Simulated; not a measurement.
GeSi6: single-point calculation (part 2 of 3)

The same run, continued: GeSi6 (slab, 7 atoms in the cell); DFT, PBEsol, plane waves, PAW, spin-polarised; cutoff 50 eV, 9×9×1 k-mesh, Gaussian smearing of 0.05 eV, collinear spins. The structure derives from an entry of the Crystallography Open Database. Some settings of this run were made unusual or wrong on purpose.

Geometry of the input (Å; fractional positions):
```
3.8417  0.0000  0.0000
-1.9209  3.3270  0.0000
0.0000  0.0000  26.0577
Si 0.3333  0.6667  0.3262
Si 0.0000  0.0000  0.3563
Si 0.0000  0.0000  0.4466
Si 0.6666  0.3333  0.4758
Si 0.6662  0.3331  0.5668
Si 0.3329  0.6664  0.5970
Ge 0.3352  0.6676  0.6905
```

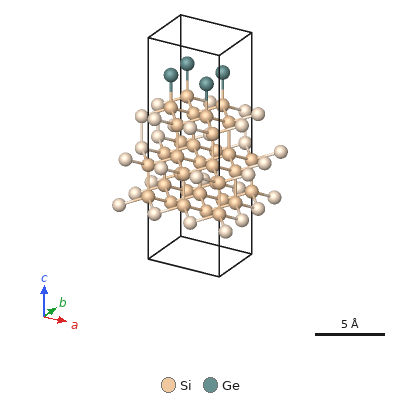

The structure as given in the input (ball-and-stick view of the 2 × 2 repeat of the cell, with the vacuum cut short, seen slightly off an axis; neighbours outside the cell are drawn fainter).

What the program printed, continued
```
SCF iter   1: F=—  HF=-7674.608945 eV  |F-HF|=—  |Δ(HF+E_count)|=         —  Δρ=3.71e-1 (↑3.71e-1 ↓2.79e-1)  dr2=2.20e3  dr2_m=6.59e0  M=0.197 μB ∫|m|=0.363 μB  β_m=0.30  ethr=3.10e-3  p=0.056 e·Å  D=3.02e-2 V/Å  ΔV_dip=-0.79 eV  dr2_dipole=5.74e2  V_vac-E_F(+/−)=2.16/2.88 eV  ⟨swp⟩=9.1  Hψ=8790  notcnv=0
efield: sawtooth ramp at fractional position 0.9884 (placed from the atoms, in the widest stretch of the axis that holds none; the zero of the levels goes with the place), width 0.0400; the density the first Hamiltonian is built on has a dipole p = 0.056 e·Å; the dipole correction subtracts the counter field D = 3.02e-2 V/Å, which shifts the + side's vacuum level by -0.79 eV against the − side's; the planar-averaged density in the ramp window peaks in size at 6.2e-3 e/Å³
preconditioner: auto → Resta (q_TF=auto, 1.900 Å⁻¹)  ε∞=3.3  [insulator: Δε(μ)=0.078 eV  Ē_g=8.262 eV  σ=0.050 eV  W_gap=0.58  n_scr=20 (ndim 8)  ℏωp=12.5 eV  f_vac=0.372  D(μ)=4.45/eV (n_scr^D=12)  ε∞_Penn≈3.3  vacuum switching on, ρ_ref=5.0e-3 e/Å³]
spin=Collinear: Resta preconditioning applied to the charge; magnetization (m = ρ↑ − ρ↓) channel mixes plain (no charge-response kernel on spin).
SCF iter   2: F=—  HF=-7898.001385 eV  |F-HF|=—  |Δ(HF+E_count)|=    2.23e2  Δρ=2.69e-1 (↑2.69e-1 ↓2.13e-1)  dr2=1.22e4  dr2_m=3.21e0  M=1.793 μB ∫|m|=1.798 μB  β_m=0.30  ethr=3.10e-3  p=4.252 e·Å  D=2.31e0 V/Å  ΔV_dip=-60.20 eV  dr2_dipole=1.28e4  V_vac-E_F(+/−)=-11.35/48.81 eV  ⟨swp⟩=32.7  Hψ=38317  notcnv=0  defer=212  κ⁻¹=1.0e0(r=1)
preconditioner: auto → LDOS  [metal: Δε(μ)=0.007 eV  Ē_g=9.348 eV  σ=0.050 eV  W_gap=0.08  n_scr=20 (ndim 8)  ℏωp=11.1 eV  f_vac=0.362  D(μ)=4.79/eV (n_scr^D=12)]
spin=Collinear: LDOS preconditioning applied to the charge; magnetization (m = ρ↑ − ρ↓) channel mixes plain (no charge-response kernel on spin).
SCF iter   3: F=—  HF=-7260.642338 eV  |F-HF|=—  |Δ(HF+E_count)|=    6.37e2  Δρ=2.30e-1 (↑2.30e-1 ↓1.90e-1)  dr2=4.22e3  dr2_m=1.56e0  M=0.492 μB ∫|m|=0.511 μB  β_m=0.30  ethr=3.10e-3  p=1.402 e·Å  D=7.62e-1 V/Å  ΔV_dip=-19.85 eV  dr2_dipole=4.11e3  V_vac-E_F(+/−)=-5.37/14.41 eV  ⟨swp⟩=17.7  Hψ=17802  notcnv=0  defer=112  κ⁻¹=2.4e-2(r=2)
SCF iter   4: F=—  HF=-7150.948770 eV  |F-HF|=—  |Δ(HF+E_count)|=    1.10e2  Δρ=2.07e-1 (↑2.07e-1 ↓1.76e-1)  dr2=4.71e2  dr2_m=7.75e-1  M=0.281 μB ∫|m|=0.325 μB  β_m=0.30  ethr=3.10e-3  p=0.384 e·Å  D=2.09e-1 V/Å  ΔV_dip=-5.44 eV  dr2_dipole=3.35e1  V_vac-E_F(+/−)=-0.45/4.97 eV  ⟨swp⟩=13.6  Hψ=13320  notcnv=0  defer=100  κ⁻¹=1.2e-3(r=3)
SCF iter   5: F=—  HF=-6901.968872 eV  |F-HF|=—  |Δ(HF+E_count)|=    2.49e2  Δρ=3.03e-2 (↑3.03e-2 ↓2.53e-2)  dr2=1.76e2  dr2_m=7.45e-2  M=0.163 μB ∫|m|=0.194 μB  β_m=0.30  ethr=3.10e-3  p=0.658 e·Å  D=3.58e-1 V/Å  ΔV_dip=-9.32 eV  dr2_dipole=1.75e2  V_vac-E_F(+/−)=-1.06/8.21 eV  ⟨swp⟩=7.5  Hψ=7988  notcnv=0  defer=97  κ⁻¹=1.3e-4(r=4)
SCF iter   6: F=—  HF=-6896.296184 eV  |F-HF|=—  |Δ(HF+E_count)|=    5.67e0  Δρ=1.73e-2 (↑1.73e-2 ↓1.59e-2)  dr2=7.22e1  dr2_m=2.37e-2  M=0.123 μB ∫|m|=0.167 μB  β_m=0.30  ethr=3.10e-3  p=0.620 e·Å  D=3.37e-1 V/Å  ΔV_dip=-8.78 eV  dr2_dipole=7.22e1  V_vac-E_F(+/−)=-0.83/7.85 eV  ⟨swp⟩=4.5  Hψ=3508  notcnv=0  defer=89  κ⁻¹=2.0e-5(r=5)
SCF iter   7: F=—  HF=-6894.198803 eV  |F-HF|=—  |Δ(HF+E_count)|=    2.10e0  Δρ=9.63e-3 (↑9.63e-3 ↓9.17e-3)  dr2=4.35e0  dr2_m=8.82e-3  M=0.109 μB ∫|m|=0.179 μB  β_m=0.30  ethr=3.10e-3  p=0.532 e·Å  D=2.89e-1 V/Å  ΔV_dip=-7.54 eV  dr2_dipole=2.10e-1  V_vac-E_F(+/−)=-0.35/7.01 eV  ⟨swp⟩=6.5  Hψ=3760  notcnv=0  defer=96  κ⁻¹=8.7e-6(r=6)
SCF iter   8: F=—  HF=-6894.092683 eV  |F-HF|=—  |Δ(HF+E_count)|=   1.06e-1  Δρ=9.37e-3 (↑9.34e-3 ↓9.37e-3)  dr2=1.05e1  dr2_m=3.65e-3  M=0.203 μB ∫|m|=0.235 μB  β_m=0.30  ethr=3.10e-3  p=0.460 e·Å  D=2.50e-1 V/Å  ΔV_dip=-6.52 eV  dr2_dipole=1.56e0  V_vac-E_F(+/−)=0.34/6.70 eV  ⟨swp⟩=4.4  Hψ=2168  notcnv=0  defer=88  κ⁻¹=1.2e-6(r=7)
SCF iter   9: F=—  HF=-6894.023736 eV  |F-HF|=—  |Δ(HF+E_count)|=   6.89e-2  Δρ=9.06e-3 (↑8.99e-3 ↓9.06e-3)  dr2=9.09e0  dr2_m=1.76e-3  M=0.203 μB ∫|m|=0.241 μB  β_m=0.30  ethr=3.10e-3  p=0.438 e·Å  D=2.38e-1 V/Å  ΔV_dip=-6.20 eV  dr2_dipole=1.15e0  V_vac-E_F(+/−)=0.62/6.68 eV  ⟨swp⟩=1.5  Hψ=1505  notcnv=0  defer=84  κ⁻¹=5.9e-8(r=8)
SCF iter  10: F=—  HF=-6893.757305 eV  |F-HF|=—  |Δ(HF+E_count)|=   2.66e-1  Δρ=7.98e-3 (↑7.98e-3 ↓7.47e-3)  dr2=3.00e1  dr2_m=1.14e-3  M=0.142 μB ∫|m|=0.179 μB  β_m=0.30  ethr=3.10e-3  p=0.127 e·Å  D=6.89e-2 V/Å  ΔV_dip=-1.80 eV  dr2_dipole=1.34e1  V_vac-E_F(+/−)=4.20/5.96 eV  ⟨swp⟩=6.9  Hψ=4157  notcnv=0  defer=106  κ⁻¹=1.0e-7(r=8)
SCF iter  11: F=—  HF=-6893.601365 eV  |F-HF|=—  |Δ(HF+E_count)|=   1.56e-1  Δρ=8.09e-3 (↑8.09e-3 ↓7.69e-3)  dr2=3.04e1  dr2_m=6.09e-4  M=0.139 μB ∫|m|=0.171 μB  β_m=1.12  ethr=3.10e-3  p=0.029 e·Å  D=1.57e-2 V/Å  ΔV_dip=-0.41 eV  dr2_dipole=1.47e1  V_vac-E_F(+/−)=5.71/6.09 eV  ⟨swp⟩=1.8  Hψ=1622  notcnv=0  defer=98
Mixer restart at iter 11: flushing history
spin-set hold released at iteration 11 (site moments contracting): the magnetisation degrees of freedom join the quasi-Newton model from the next iteration; the mixer history was flushed
SCF iter  12: F=—  HF=-6902.146222 eV  |F-HF|=—  |Δ(HF+E_count)|=    8.54e0  Δρ=2.28e-2 (↑2.22e-2 ↓2.28e-2)  dr2=3.85e2  dr2_m=8.48e-4  M=0.087 μB ∫|m|=0.095 μB  β_m=0.12  ethr=3.10e-3  p=0.180 e·Å  D=9.76e-2 V/Å  ΔV_dip=-2.54 eV  dr2_dipole=2.55e2  V_vac-E_F(+/−)=5.77/8.32 eV  ⟨swp⟩=8.9  Hψ=5877  notcnv=0  defer=101  recentre
density mixer auto → msr1: a metal under ldos (density of states about μ 0.94 of a free-electron gas's, 20 screened modes)
SCF iter  13: F=—  HF=-6893.040860 eV  |F-HF|=—  |Δ(HF+E_count)|=    9.11e0  Δρ=3.04e-3 (↑3.04e-3 ↓2.85e-3)  dr2=1.63e0  dr2_m=3.81e-4  M=0.133 μB ∫|m|=0.174 μB  β_m=0.19  ethr=3.10e-3  p=0.016 e·Å  D=8.45e-3 V/Å  ΔV_dip=-0.22 eV  dr2_dipole=5.68e-2  V_vac-E_F(+/−)=6.42/6.62 eV  ⟨swp⟩=7.7  Hψ=5503  notcnv=0  defer=86
SCF iter  14: F=—  HF=-6892.898137 eV  |F-HF|=—  |Δ(HF+E_count)|=   1.43e-1  Δρ=2.83e-3 (↑2.83e-3 ↓2.69e-3)  dr2=1.99e0  dr2_m=1.68e-4  M=0.144 μB ∫|m|=0.181 μB  β_m=0.09  ethr=3.10e-3  p=-0.109 e·Å  D=-5.93e-2 V/Å  ΔV_dip=1.54 eV  dr2_dipole=3.36e-1  V_vac-E_F(+/−)=8.30/6.74 eV  ⟨swp⟩=1.1  Hψ=1753  notcnv=0  defer=85
SCF iter  15: F=—  HF=-6892.809782 eV  |F-HF|=—  |Δ(HF+E_count)|=   8.84e-2  Δρ=2.14e-3 (↑2.14e-3 ↓1.42e-3)  dr2=3.31e-1  dr2_m=1.54e-3  M=0.031 μB ∫|m|=0.094 μB  β_m=0.32  ethr=3.10e-3  p=-0.195 e·Å  D=-1.06e-1 V/Å  ΔV_dip=2.77 eV  dr2_dipole=5.20e-2  V_vac-E_F(+/−)=9.66/6.89 eV  ⟨swp⟩=1.0  Hψ=1406  notcnv=0  defer=85
SCF iter  16: F=—  HF=-6892.816327 eV  |F-HF|=—  |Δ(HF+E_count)|=   6.54e-3  Δρ=3.98e-3 (↑3.98e-3 ↓3.80e-3)  dr2=7.73e0  dr2_m=8.33e-5  M=-0.117 μB ∫|m|=0.123 μB  β_m=0.41  ethr=8.71e-4  p=-0.471 e·Å  D=-2.56e-1 V/Å  ΔV_dip=6.67 eV  dr2_dipole=4.83e0  V_vac-E_F(+/−)=13.73/7.10 eV  ⟨swp⟩=4.6  Hψ=2349  notcnv=0  defer=93  recentre
SCF iter  17: F=—  HF=-6892.731258 eV  |F-HF|=—  |Δ(HF+E_count)|=   8.51e-2  Δρ=9.81e-4 (↑9.81e-4 ↓9.72e-4)  dr2=1.10e-1  dr2_m=3.53e-4  M=-0.083 μB ∫|m|=0.089 μB  β_m=0.42  ethr=8.71e-4  p=-0.378 e·Å  D=-2.05e-1 V/Å  ΔV_dip=5.35 eV  dr2_dipole=2.70e-2  V_vac-E_F(+/−)=12.43/7.12 eV  ⟨swp⟩=3.6  Hψ=2092  notcnv=0  defer=87
SCF iter  18: F=—  HF=-6892.714886 eV  |F-HF|=—  |Δ(HF+E_count)|=   1.64e-2  Δρ=1.13e-3 (↑7.92e-4 ↓1.13e-3)  dr2=3.37e-2  dr2_m=2.07e-3  M=-0.169 μB ∫|m|=0.176 μB  β_m=0.71  ethr=2.88e-4  p=-0.487 e·Å  D=-2.65e-1 V/Å  ΔV_dip=6.90 eV  dr2_dipole=2.63e-4  V_vac-E_F(+/−)=14.09/7.25 eV  ⟨swp⟩=2.3  Hψ=1965  notcnv=0  defer=86
SCF iter  19: F=—  HF=-6892.719955 eV  |F-HF|=—  |Δ(HF+E_count)|=   5.07e-3  Δρ=7.11e-4 (↑6.82e-4 ↓7.11e-4)  dr2=9.90e-3  dr2_m=1.25e-3  M=-0.294 μB ∫|m|=0.356 μB  β_m=0.86  ethr=8.87e-5  p=-0.517 e·Å  D=-2.81e-1 V/Å  ΔV_dip=7.32 eV  dr2_dipole=7.69e-5  V_vac-E_F(+/−)=14.49/7.24 eV  ⟨swp⟩=2.6  Hψ=2030  notcnv=0  defer=86
SCF iter  20: F=—  HF=-6892.741299 eV  |F-HF|=—  |Δ(HF+E_count)|=   2.13e-2  Δρ=1.06e-3 (↑1.02e-3 ↓1.06e-3)  dr2=5.99e-3  dr2_m=3.05e-3  M=-0.630 μB ∫|m|=0.710 μB  β_m=0.93  ethr=2.60e-5  p=-0.528 e·Å  D=-2.87e-1 V/Å  ΔV_dip=7.48 eV  dr2_dipole=2.54e-3  V_vac-E_F(+/−)=14.56/7.15 eV  ⟨swp⟩=3.2  Hψ=2660  notcnv=0  defer=86
SCF iter  21: F=—  HF=-6892.755587 eV  |F-HF|=—  |Δ(HF+E_count)|=   1.43e-2  Δρ=2.51e-4 (↑2.51e-4 ↓1.52e-4)  dr2=1.46e-3  dr2_m=7.10e-5  M=-0.685 μB ∫|m|=0.818 μB  β_m=0.96  ethr=1.58e-5  p=-0.526 e·Å  D=-2.86e-1 V/Å  ΔV_dip=7.45 eV  dr2_dipole=3.56e-6  V_vac-E_F(+/−)=14.49/7.11 eV  ⟨swp⟩=3.2  Hψ=2611  notcnv=0  defer=86
SCF iter  22: F=—  HF=-6892.754416 eV  |F-HF|=—  |Δ(HF+E_count)|=   1.17e-3  Δρ=3.51e-4 (↑3.14e-4 ↓3.51e-4)  dr2=1.31e-3  dr2_m=3.25e-4  M=-0.683 μB ∫|m|=0.847 μB  β_m=0.91  ethr=3.84e-6  p=-0.526 e·Å  D=-2.86e-1 V/Å  ΔV_dip=7.44 eV  dr2_dipole=7.42e-4  V_vac-E_F(+/−)=14.48/7.11 eV  ⟨swp⟩=3.0  Hψ=2378  notcnv=0  defer=86
SCF iter  23: F=—  HF=-6892.755652 eV  |F-HF|=—  |Δ(HF+E_count)|=   1.24e-3  Δρ=5.38e-5 (↑5.08e-5 ↓5.38e-5)  dr2=6.37e-4  dr2_m=2.58e-6  M=-0.680 μB ∫|m|=0.822 μB  β_m=0.74  ethr=3.44e-6  p=-0.526 e·Å  D=-2.86e-1 V/Å  ΔV_dip=7.44 eV  dr2_dipole=2.82e-4  V_vac-E_F(+/−)=14.49/7.12 eV  ⟨swp⟩=2.5  Hψ=2164  notcnv=0  defer=78
SCF iter  24: F=—  HF=-6892.755583 eV  |F-HF|=—  |Δ(HF+E_count)|=   6.88e-5  Δρ=8.12e-5 (↑8.12e-5 ↓5.46e-5)  dr2=3.60e-4  dr2_m=1.21e-5  M=-0.680 μB ∫|m|=0.818 μB  β_m=0.71  ethr=1.68e-6  p=-0.525 e·Å  D=-2.85e-1 V/Å  ΔV_dip=7.44 eV  dr2_dipole=2.27e-4  V_vac-E_F(+/−)=14.49/7.12 eV  ⟨swp⟩=1.7  Hψ=1452  notcnv=0  defer=78
SCF iter  25: F=—  HF=-6892.754501 eV  |F-HF|=—  |Δ(HF+E_count)|=   1.08e-3  Δρ=3.20e-4 (↑3.03e-4 ↓3.20e-4)  dr2=3.99e-4  dr2_m=2.90e-4  M=-0.685 μB ∫|m|=0.845 μB  β_m=0.51  ethr=9.48e-7  p=-0.527 e·Å  D=-2.86e-1 V/Å  ΔV_dip=7.46 eV  dr2_dipole=2.13e-4  V_vac-E_F(+/−)=14.50/7.11 eV  ⟨swp⟩=3.0  Hψ=2416  notcnv=0  defer=78
SCF iter  26: F=—  HF=-6892.755622 eV  |F-HF|=—  |Δ(HF+E_count)|=   1.12e-3  Δρ=3.05e-5 (↑3.05e-5 ↓2.16e-5)  dr2=2.02e-5  dr2_m=1.43e-6  M=-0.682 μB ∫|m|=0.822 μB  β_m=0.62  ethr=9.48e-7  p=-0.526 e·Å  D=-2.86e-1 V/Å  ΔV_dip=7.44 eV  dr2_dipole=9.97e-6  V_vac-E_F(+/−)=14.49/7.12 eV  ⟨swp⟩=2.9  Hψ=2302  notcnv=0  defer=78
SCF iter  27: F=—  HF=-6892.755524 eV  |F-HF|=—  |Δ(HF+E_count)|=   9.82e-5  Δρ=9.12e-5 (↑9.12e-5 ↓8.78e-5)  dr2=5.58e-6  dr2_m=2.40e-5  M=-0.681 μB ∫|m|=0.817 μB  β_m=0.62  ethr=5.33e-8  p=-0.526 e·Å  D=-2.86e-1 V/Å  ΔV_dip=7.44 eV  dr2_dipole=6.67e-7  V_vac-E_F(+/−)=14.49/7.12 eV  ⟨swp⟩=3.2  Hψ=2589  notcnv=0  defer=78
SCF iter  28: F=—  HF=-6892.755624 eV  |F-HF|=—  |Δ(HF+E_count)|=   1.00e-4  Δρ=4.49e-6 (↑4.49e-6 ↓4.39e-6)  dr2=2.34e-6  dr2_m=1.87e-8  M=-0.682 μB ∫|m|=0.824 μB  β_m=0.80  ethr=1.47e-8  p=-0.526 e·Å  D=-2.86e-1 V/Å  ΔV_dip=7.45 eV  dr2_dipole=6.54e-7  V_vac-E_F(+/−)=14.49/7.12 eV  ⟨swp⟩=3.7  Hψ=2616  notcnv=0  defer=78
SCF iter  29: F=—  HF=-6892.755624 eV  |F-HF|=—  |Δ(HF+E_count)|=   1.06e-7  Δρ=1.59e-6 (↑1.59e-6 ↓1.39e-6)  dr2=4.75e-8  dr2_m=3.63e-9  M=-0.682 μB ∫|m|=0.824 μB  β_m=0.77  ethr=2.63e-10  p=-0.526 e·Å  D=-2.86e-1 V/Å  ΔV_dip=7.44 eV  dr2_dipole=1.28e-10  V_vac-E_F(+/−)=14.49/7.12 eV  ⟨swp⟩=20.1  Hψ=11965  notcnv=0
```

Cost: the run behind this (7 atoms in its input) took 15 s (wall time) on one thread of Arm Neoverse V2, with a peak memory of 0.25 GiB. Command: `dft run input.yaml --threads 1 --pin off --max-ram 2560MiB --backend cpu --events-out ev --progress --plain --runs-dir out`. The host was shared with other jobs. The program was a development build.
